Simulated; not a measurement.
# Run report: Ge, geometry relaxation (part 2 of 2)

The same run, continued: Ge (slab, 16 atoms in the cell); DFT PBE+D3(BJ), scalar-relativistic, plane waves, PAW, no spin polarisation; cutoff 420 eV, 3×3×1 k-mesh, Gaussian smearing of 0.1 eV. The structure derives from an entry of the Crystallography Open Database. The input holds or restrains some coordinates. It belongs to a series of runs on one base structure; here: clean slab, lower planes held.

Geometry of the input (Å; fractional positions):
```
8.0601  0.0000  0.0000
-4.0301  6.9803  0.0000
0.0000  0.0000  20.1132
Ge 0.6667  0.3333  0.3977
Ge 0.6667  0.8333  0.3977
Ge 0.1667  0.3333  0.3977
Ge 0.1667  0.8333  0.3977
Ge 0.5000  0.5000  0.4386
Ge 0.5000  0.0000  0.4386
Ge 0.0000  0.5000  0.4386
Ge 0.0000  0.0000  0.4386
Ge 0.0000  0.5000  0.5614
Ge 0.0000  0.0000  0.5614
Ge 0.5000  0.5000  0.5614
Ge 0.5000  0.0000  0.5614
Ge 0.8333  0.6667  0.6023
Ge 0.8333  0.1667  0.6023
Ge 0.3333  0.6667  0.6023
Ge 0.3333  0.1667  0.6023
```

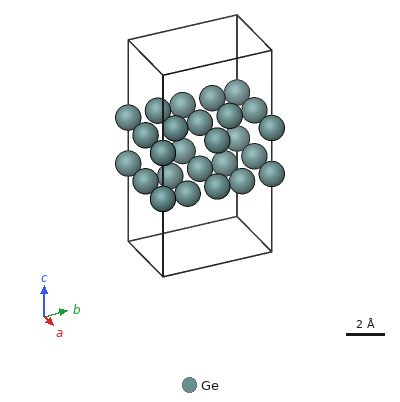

Fig. 1: The geometry at step 2 of the log (spheres-only view of the cell of the calculation, with the vacuum cut short, seen slightly off an axis).

What the program printed, continued
```
SCF iter   1: F=—  HF=-68717.088914 eV  |F-HF|=—  |Δ(HF+E_count)|=         —  Δρ=7.01e-6  dr2=1.97e-6  ethr=8.78e-10  p=0.014 e·Å  D=2.30e-3 V/Å  ΔV_dip=-0.05 eV  dr2_dipole=3.14e-7  V_vac-E_F(+/−)=4.56/4.61 eV  ⟨swp⟩=1.0  Hψ=960  notcnv=0
efield: sawtooth ramp at fractional position 0.9800 (handed on by an earlier solve), width 0.0400; the density the first Hamiltonian is built on has a dipole p = 0.014 e·Å; the dipole correction subtracts the counter field D = 2.30e-3 V/Å, which shifts the + side's vacuum level by -0.05 eV against the − side's; the planar-averaged density in the ramp window peaks in size at 8.0e-6 e/Å³
preconditioner: auto → LDOS  [insulator: Δε(μ)=0.159 eV  Ē_g=21.810 eV  σ=0.100 eV  W_gap=0.73  n_scr=186 (ndim 8)  ℏωp=16.5 eV  f_vac=0.621  D(μ)=3.69/eV (n_scr^D=4)  ε∞_Penn≈1.6  β→1.0]
SCF iter   2: F=—  HF=-68717.088422 eV  |F-HF|=—  |Δ(HF+E_count)|=   4.92e-4  Δρ=6.44e-6  dr2=2.40e-6  ethr=8.78e-10  p=0.015 e·Å  D=2.34e-3 V/Å  ΔV_dip=-0.05 eV  dr2_dipole=3.90e-7  V_vac-E_F(+/−)=4.56/4.61 eV  ⟨swp⟩=2.0  Hψ=692  notcnv=0
SCF iter   3: F=-68717.088422 eV  HF=-68717.088422 eV  |F-HF|=1.23e-8  |Δ(HF+E_count)|=   2.97e-7  Δρ=8.82e-7  dr2=2.01e-8  ethr=4.46e-11  p=0.015 e·Å  D=2.32e-3 V/Å  ΔV_dip=-0.05 eV  dr2_dipole=1.25e-9  V_vac-E_F(+/−)=4.56/4.61 eV  ⟨swp⟩=11.0  Hψ=2828  notcnv=0
SCF 4 converged in 3 iterations: F = -68717.088422 eV  dr2 = 2.01e-8
relax step   4: F+E_penalty+E_count = -68717.08842173 eV  Δ(F+E_penalty+E_count) = -1.719e-6 eV  max|allowed force component| = 1.272e-2 eV/Å  Δτ_max = 0.0000 Å  (3 SCF iters, accepted)
WARN: The input density's exchange-correlation potential varies sharply where the density is thin. Do not read a vacuum level from v_tot or v_xc, or from such a field of the output density. On a cell that repeats whose density bears no net charge and no dipole along the vacuum's axis use v_es (v_loc + v_h of the components); under efield.dipole_correction with no amplitude use v_es + v_field, which holds any external_charges[].barrier, or the levels of the report's work_function block, which leave it out; under a non-zero efield.amplitude the vacuum is tilted and has no level; on a cell that repeats and bears such a dipole with no correction it is tilted too, and efield.dipole_correction with no amplitude gives each side of its ramp a level where efield: is served; in a cell that repeats whose density bears a net charge (total_charge, or a fill off its count) it is curved and has none; of a slab under crystal.periodic whose density bears no net charge use v_es, which has a level on each side, short of where the two are joined; of another it falls or rises all the way out and has none; of a slab beside external_charges read slab_vacuum_level instead, which it has where they leave it neutral. The grid or the basis barely resolves most such structure, and the values can differ between equally converged runs; as a rule a tighter scf.convergence.dr2_threshold does not remove it. Where the density itself ripples (under the LDA too) a higher basis.ecutwfc lessens it. The files hold the spikes' plane waves up to the density's cutoff. Files: v_tot and the like, and their columns of v_z.tsv (output.write_potential); v_xc and the like, and their columns of v_comp_z.tsv (output.write_potential_components); where files of the output density stand in their place, no point of their own thin density is over the threshold below, and this is of outcome.potential() and, of a run that writes arrays (npy), the arrays of these names. Measured: with its Gaussian average of σ = 0.25 Å subtracted twice, the exchange-correlation potential is over 0.1 eV at 4 of the grid points where the equally averaged density (valence and model cores) is under 1e-3 e/Å³, and 0.105 eV at the most among them, at an averaged density of 7.4e-8 e/Å³. See output.write_potential in the manual, Limitations
SCF converged after 3 iterations
Free energy (F): -68717.088422 eV
Harris-Foulkes:  -68717.088422 eV  (|F-HF|=1.23e-8)
Internal energy: -68717.069985 eV  (E = F + TS)
E sigma→0 (E₀):  -68717.079203 eV
Entropy (-TS):   -0.018437 eV (-1.152 meV/atom)
Fermi energy:    -0.509834 eV
Dipole field:    D = 0.002339 V/Å  (p = 0.014630 e·Å, saw-weighted, corrected)
Work function:   Φ+ = 4.5618 eV   Φ− = 4.6089 eV
Levels:          The Fermi level and band energies are counted from a zero that moves with the ramp; work functions are not
--- Per-component energies (eV) ---
  E_band       = -4303.493139
  E_kinetic    = 1766.032113
  E_local      = -169460.612324  (includes V_loc(G=0)·N_el)
  E_nonlocal   = 6676.024558
  E_hartree    = 81351.510421
  E_xc         = -1199.989718
  E_vxc        = -1020.089341  (∫ρ·V_xc dr)
  E_paw        = -32296.374789  (= ΣΔE_a)
  E_vpaw       = -4967.821556  (= ΣTr[D̂ρ^β])
  E_aug_tail   = 0.004865  (compensation charges beyond the density's cutoff)
  E_efield     = 0.000017  (sawtooth field / dipole correction)
  E_vefield    = -0.026771  (∫n·V_field dr)
  E_ewald      = 44449.776543
  E_disp       = -3.441672  (pairwise vdW)
  E_smearing   = -0.018437  (= −TS)
  E_closure    = -0.000000  (closes the sum)
  Σ components = -68717.088422   (vs F -68717.088422, Δ=0.00e0)
--- Forces (eV/Å), atoms counted from 1 ---
  atom   1  Ge    -0.00000000     0.00000000     0.11900472
  atom   2  Ge    -0.00000000     0.00000000     0.11900472
  atom   3  Ge    -0.00000000     0.00000000     0.11900472
  atom   4  Ge    -0.00000000     0.00000000     0.11900472
  atom   5  Ge     0.00000000     0.00000000    -0.14083023
  atom   6  Ge     0.00000000     0.00000000    -0.14083023
  atom   7  Ge     0.00000000     0.00000000    -0.14083023
  atom   8  Ge     0.00000000     0.00000000    -0.14083023
  atom   9  Ge    -0.00000000    -0.00000000     0.01271559
  atom  10  Ge    -0.00000000    -0.00000000     0.01271559
  atom  11  Ge    -0.00000000    -0.00000000     0.01271559
  atom  12  Ge    -0.00000000    -0.00000000     0.01271559
  atom  13  Ge     0.00000000    -0.00000000     0.00907707
  atom  14  Ge     0.00000000    -0.00000000     0.00907707
  atom  15  Ge     0.00000000    -0.00000000     0.00907707
  atom  16  Ge     0.00000000    -0.00000000     0.00907707
  max |Σ_I F_I| component: 1.31e-4 eV/Å
--- Band table (eV) ---
  k-point 0: bands = ["-24.9532", "-24.9532", "-24.9532", "-24.9274", "-24.9274", "-24.9274", "-24.9240", "-24.9193", "-24.9193", "-24.9092", "-24.9092", "-24.9092", "-24.8708", "-24.8708", "-24.8689", "-24.8689", "-24.8689", "-24.8514", "-24.8514", "-24.8514", "-24.8475", "-24.8475", "-24.8392", "-24.8392", "-24.8392", "-24.8302", "-24.8302", "-24.8302", "-24.8157", "-24.8157", "-24.8157", "-24.7979", "-24.7979", "-24.7775", "-24.7775", "-24.7775", "-24.7731", "-24.7674", "-24.7674", "-24.7674", "-24.7525", "-24.7112", "-24.7112", "-24.7112", "-24.7088", "-24.7088", "-24.7088", "-24.6984", "-24.6984", "-24.6984", "-24.6923", "-24.6640", "-24.6640", "-24.6494", "-24.6494", "-24.6494", "-24.6463", "-24.6463", "-24.6463", "-24.6411", "-24.6411", "-24.6411", "-24.6296", "-24.6296", "-24.6270", "-24.6270", "-24.6270", "-24.6040", "-24.6040", "-24.5889", "-24.5889", "-24.5889", "-24.5783", "-24.5783", "-24.5783", "-24.5696", "-24.5696", "-24.5351", "-24.5351", "-24.5351", "-12.1155", "-11.2074", "-10.1568", "-10.1568", "-10.1568", "-9.3104", "-9.3104", "-9.3104", "-7.9475", "-7.9475", "-7.9475", "-7.5147", "-7.5147", "-7.5147", "-5.8102", "-3.0371", "-3.0371", "-3.0371", "-2.7017", "-2.6157", "-2.6157", "-2.6157", "-1.9080", "-1.9080", "-1.9080", "-1.7079", "-1.7079", "-1.7079", "-1.0479", "-1.0479", "-0.4450", "-0.4450", "0.1668", "0.1765", "0.1765", "0.1765", "0.6612", "1.0571", "1.0571", "1.0571", "1.1480", "1.3602", "1.3602", "1.3602", "2.3227", "2.3227", "2.3227", "3.1820", "3.1820", "3.6621", "3.6621", "3.7364", "3.8387", "4.8902", "5.0215"]
  k-point 1: bands = ["-24.9534", "-24.9534", "-24.9505", "-24.9394", "-24.9356", "-24.9356", "-24.9268", "-24.9231", "-24.9125", "-24.9106", "-24.9080", "-24.9080", "-24.8736", "-24.8736", "-24.8691", "-24.8691", "-24.8682", "-24.8627", "-24.8539", "-24.8539", "-24.8437", "-24.8402", "-24.8364", "-24.8364", "-24.8341", "-24.8301", "-24.8198", "-24.8198", "-24.8100", "-24.8089", "-24.8089", "-24.7975", "-24.7888", "-24.7739", "-24.7737", "-24.7737", "-24.7728", "-24.7717", "-24.7566", "-24.7566", "-24.7442", "-24.7206", "-24.7172", "-24.7172", "-24.7076", "-24.7076", "-24.7031", "-24.6993", "-24.6993", "-24.6990", "-24.6859", "-24.6817", "-24.6792", "-24.6610", "-24.6558", "-24.6558", "-24.6518", "-24.6518", "-24.6470", "-24.6470", "-24.6413", "-24.6372", "-24.6333", "-24.6333", "-24.6238", "-24.6223", "-24.6214", "-24.6175", "-24.6127", "-24.5956", "-24.5938", "-24.5938", "-24.5755", "-24.5755", "-24.5691", "-24.5647", "-24.5562", "-24.5408", "-24.5233", "-24.5233", "-11.8192", "-10.9804", "-10.9063", "-10.2527", "-10.2527", "-10.0547", "-9.3174", "-9.3174", "-7.8805", "-7.8805", "-7.0922", "-7.0922", "-7.0239", "-5.9813", "-5.9217", "-3.6938", "-3.4943", "-3.4943", "-3.4667", "-3.2000", "-3.2000", "-2.8755", "-2.8755", "-2.8683", "-2.3322", "-1.6295", "-1.5968", "-1.4863", "-1.3106", "-0.9250", "-0.8948", "-0.8948", "-0.1575", "-0.1575", "-0.0255", "0.7988", "1.2956", "1.6809", "1.7737", "1.8735", "2.2107", "2.2107", "2.8418", "2.8418", "3.1077", "3.3847", "3.3847", "3.4047", "3.8932", "3.9431", "4.0742", "4.2082", "4.2082", "4.3111", "4.5305"]
  k-point 2: bands = ["-24.9549", "-24.9482", "-24.9482", "-24.9482", "-24.9422", "-24.9302", "-24.9302", "-24.9302", "-24.9090", "-24.9090", "-24.9090", "-24.9081", "-24.8748", "-24.8724", "-24.8724", "-24.8724", "-24.8618", "-24.8618", "-24.8618", "-24.8575", "-24.8411", "-24.8411", "-24.8411", "-24.8316", "-24.8244", "-24.8244", "-24.8244", "-24.8148", "-24.8034", "-24.8034", "-24.8034", "-24.7987", "-24.7811", "-24.7811", "-24.7811", "-24.7693", "-24.7646", "-24.7646", "-24.7646", "-24.7396", "-24.7301", "-24.7301", "-24.7301", "-24.7266", "-24.7043", "-24.7000", "-24.7000", "-24.7000", "-24.6937", "-24.6937", "-24.6937", "-24.6882", "-24.6831", "-24.6696", "-24.6696", "-24.6696", "-24.6632", "-24.6389", "-24.6389", "-24.6389", "-24.6376", "-24.6329", "-24.6329", "-24.6329", "-24.6326", "-24.6273", "-24.6273", "-24.6273", "-24.6184", "-24.5926", "-24.5926", "-24.5926", "-24.5736", "-24.5736", "-24.5736", "-24.5636", "-24.5381", "-24.5381", "-24.5381", "-24.5128", "-11.2458", "-11.2458", "-11.2458", "-10.3216", "-10.3216", "-10.3216", "-9.5691", "-8.5832", "-8.4780", "-7.9373", "-6.5720", "-6.5720", "-6.5720", "-5.2743", "-5.2743", "-5.2743", "-4.1254", "-4.0085", "-3.4257", "-3.4257", "-3.4257", "-2.5814", "-2.5814", "-2.5814", "-2.5434", "-2.2385", "-2.2385", "-2.2385", "-1.1377", "-1.1377", "-1.1377", "-0.6052", "-0.6042", "0.3620", "0.3620", "0.3620", "2.2979", "2.8782", "2.8782", "2.8782", "3.0390", "3.0390", "3.0390", "3.3104", "3.3104", "3.3104", "3.3656", "3.3656", "3.3656", "3.7709", "3.7924", "4.3362", "4.3362", "4.3362", "4.6936"]
--- Relaxed structure (4 steps of the walk, 4 accepted, 0 SCFs on fresh bases) ---
  F+E_penalty+E_count = -68717.08842173 eV   max|allowed force component| = 1.272e-2 eV/Å
  atoms:
    - { symbol: Ge, position: [0.6666666666666667, 0.33333333333333337, 0.397749208] }
    - { symbol: Ge, position: [0.6666666666666667, 0.8333333333333333, 0.397749208] }
    - { symbol: Ge, position: [0.16666666666666669, 0.33333333333333337, 0.397749208] }
    - { symbol: Ge, position: [0.16666666666666666, 0.8333333333333334, 0.397749208] }
    - { symbol: Ge, position: [0.5, 0.5, 0.4386495248000001] }
    - { symbol: Ge, position: [0.5000000000000001, 0.0, 0.4386495248000001] }
    - { symbol: Ge, position: [0.0, 0.5000000000000001, 0.4386495248000001] }
    - { symbol: Ge, position: [0.0, 0.0, 0.4386495248000001] }
    - { symbol: Ge, position: [0.0, 0.5000000000000001, 0.5675228145855993] }
    - { symbol: Ge, position: [1.6454544375852816e-18, 3.2909088751868954e-19, 0.5675228145855993] }
    - { symbol: Ge, position: [0.5, 0.5, 0.5675228145855993] }
    - { symbol: Ge, position: [0.5000000000000001, 3.290908877421679e-19, 0.5675228145855993] }
    - { symbol: Ge, position: [0.8333333333333335, 0.6666666666666666, 0.6062511391195] }
    - { symbol: Ge, position: [0.8333333333333334, 0.16666666666666666, 0.6062511391195] }
    - { symbol: Ge, position: [0.3333333333333334, 0.6666666666666666, 0.6062511391195] }
    - { symbol: Ge, position: [0.3333333333333335, 0.16666666666666666, 0.6062511391195] }
```

Trajectory as extended XYZ (Å, eV, eV/Å), 4 frames, from step=1 to step=4
```
16
Lattice="8.0601 0.0000 0.0000 -4.0301 6.9803 0.0000 0.0000 0.0000 20.1132" Properties=species:S:1:pos:R:3:forces:R:3 step=1 energy=-68716.95285
Ge    4.0301    2.3268    8.0000    0.0000   0.0000   0.0488
Ge    2.0150    5.8169    8.0000    0.0000   0.0000   0.0488
Ge    0.0000    2.3268    8.0000    0.0000   0.0000   0.0488
Ge   -2.0150    5.8169    8.0000    0.0000   0.0000   0.0488
Ge    2.0150    3.4901    8.8226    0.0000   0.0000  -0.6167
Ge    4.0301    0.0000    8.8226    0.0000   0.0000  -0.6167
Ge   -2.0150    3.4901    8.8226    0.0000   0.0000  -0.6167
Ge    0.0000    0.0000    8.8226    0.0000   0.0000  -0.6167
Ge   -2.0150    3.4901   11.2905    0.0000   0.0000   0.6167
Ge    0.0000    0.0000   11.2905    0.0000   0.0000   0.6167
Ge    2.0150    3.4901   11.2905    0.0000   0.0000   0.6167
Ge    4.0301    0.0000   11.2905    0.0000   0.0000   0.6167
Ge    4.0301    4.6535   12.1132    0.0000   0.0000  -0.0488
Ge    6.0451    1.1634   12.1132    0.0000   0.0000  -0.0488
Ge    0.0000    4.6535   12.1132    0.0000   0.0000  -0.0488
Ge    2.0150    1.1634   12.1132    0.0000   0.0000  -0.0488
16
Lattice="8.0601 0.0000 0.0000 -4.0301 6.9803 0.0000 0.0000 0.0000 20.1132" Properties=species:S:1:pos:R:3:forces:R:3 step=2 energy=-68717.06987
Ge    4.0301    2.3268    8.0000    0.0000   0.0000   0.1081
Ge    2.0150    5.8169    8.0000    0.0000   0.0000   0.1081
Ge    0.0000    2.3268    8.0000    0.0000   0.0000   0.1081
Ge   -2.0150    5.8169    8.0000    0.0000   0.0000   0.1081
Ge    2.0150    3.4901    8.8226    0.0000   0.0000  -0.2677
Ge    4.0301    0.0000    8.8226    0.0000   0.0000  -0.2677
Ge   -2.0150    3.4901    8.8226    0.0000   0.0000  -0.2677
Ge    0.0000    0.0000    8.8226    0.0000   0.0000  -0.2677
Ge   -2.0150    3.4901   11.3717    0.0000   0.0000   0.2273
Ge    0.0000    0.0000   11.3717    0.0000   0.0000   0.2273
Ge    2.0150    3.4901   11.3717    0.0000   0.0000   0.2273
Ge    4.0301    0.0000   11.3717    0.0000   0.0000   0.2273
Ge    4.0301    4.6535   12.1804    0.0000   0.0000  -0.0676
Ge    6.0451    1.1634   12.1804    0.0000   0.0000  -0.0676
Ge    0.0000    4.6535   12.1804    0.0000   0.0000  -0.0676
Ge    2.0150    1.1634   12.1804    0.0000   0.0000  -0.0676
16
Lattice="8.0601 0.0000 0.0000 -4.0301 6.9803 0.0000 0.0000 0.0000 20.1132" Properties=species:S:1:pos:R:3:forces:R:3 step=3 energy=-68717.08842
Ge    4.0301    2.3268    8.0000    0.0000   0.0000   0.1190
Ge    2.0150    5.8169    8.0000    0.0000   0.0000   0.1190
Ge    0.0000    2.3268    8.0000    0.0000   0.0000   0.1190
Ge   -2.0150    5.8169    8.0000    0.0000   0.0000   0.1190
Ge    2.0150    3.4901    8.8226    0.0000   0.0000  -0.1406
Ge    4.0301    0.0000    8.8226    0.0000   0.0000  -0.1406
Ge   -2.0150    3.4901    8.8226    0.0000   0.0000  -0.1406
Ge    0.0000    0.0000    8.8226    0.0000   0.0000  -0.1406
Ge   -2.0150    3.4901   11.4147    0.0000   0.0000   0.0126
Ge    0.0000    0.0000   11.4147    0.0000   0.0000   0.0126
Ge    2.0150    3.4901   11.4147    0.0000   0.0000   0.0126
Ge    4.0301    0.0000   11.4147    0.0000   0.0000   0.0126
Ge    4.0301    4.6535   12.1936    0.0000   0.0000   0.0089
Ge    6.0451    1.1634   12.1936    0.0000   0.0000   0.0089
Ge    0.0000    4.6535   12.1936    0.0000   0.0000   0.0089
Ge    2.0150    1.1634   12.1936    0.0000   0.0000   0.0089
16
Lattice="8.0601 0.0000 0.0000 -4.0301 6.9803 0.0000 0.0000 0.0000 20.1132" Properties=species:S:1:pos:R:3:forces:R:3 step=4 energy=-68717.08842
Ge    4.0301    2.3268    8.0000    0.0000   0.0000   0.1190
Ge    2.0150    5.8169    8.0000    0.0000   0.0000   0.1190
Ge    0.0000    2.3268    8.0000    0.0000   0.0000   0.1190
Ge   -2.0150    5.8169    8.0000    0.0000   0.0000   0.1190
Ge    2.0150    3.4901    8.8226    0.0000   0.0000  -0.1408
Ge    4.0301    0.0000    8.8226    0.0000   0.0000  -0.1408
Ge   -2.0150    3.4901    8.8226    0.0000   0.0000  -0.1408
Ge    0.0000    0.0000    8.8226    0.0000   0.0000  -0.1408
Ge   -2.0150    3.4901   11.4147    0.0000   0.0000   0.0127
Ge    0.0000    0.0000   11.4147    0.0000   0.0000   0.0127
Ge    2.0150    3.4901   11.4147    0.0000   0.0000   0.0127
Ge    4.0301    0.0000   11.4147    0.0000   0.0000   0.0127
Ge    4.0301    4.6535   12.1936    0.0000   0.0000   0.0091
Ge    6.0451    1.1634   12.1936    0.0000   0.0000   0.0091
Ge    0.0000    4.6535   12.1936    0.0000   0.0000   0.0091
Ge    2.0150    1.1634   12.1936    0.0000   0.0000   0.0091
```

Results in brief

```csv
quantity,value
outcome,converged under the restraints of the input
electrons treated,224
free energy,−68717.0884 eV
"work function, top face",4.56 eV
"work function, bottom face",4.61 eV
Fermi energy,−0.510 eV
gap on the k-point mesh,none (metallic)
final volume,1131.61 Å³
work function (upper face),4.56 eV
"largest force (length of the vector) at the end, held atoms and coordinates included",0.141 eV/Å
hardware,"4 threads of Intel Xeon @ 2.50GHz (Skylake/Cascade Lake), 32 GiB of memory available, shared host"
wall time,40 s (CPU time 2.5 min)
peak memory,2.1 GiB
```

Remarks

Warnings of the run: the exchange-correlation potential is rough where the density is thin.
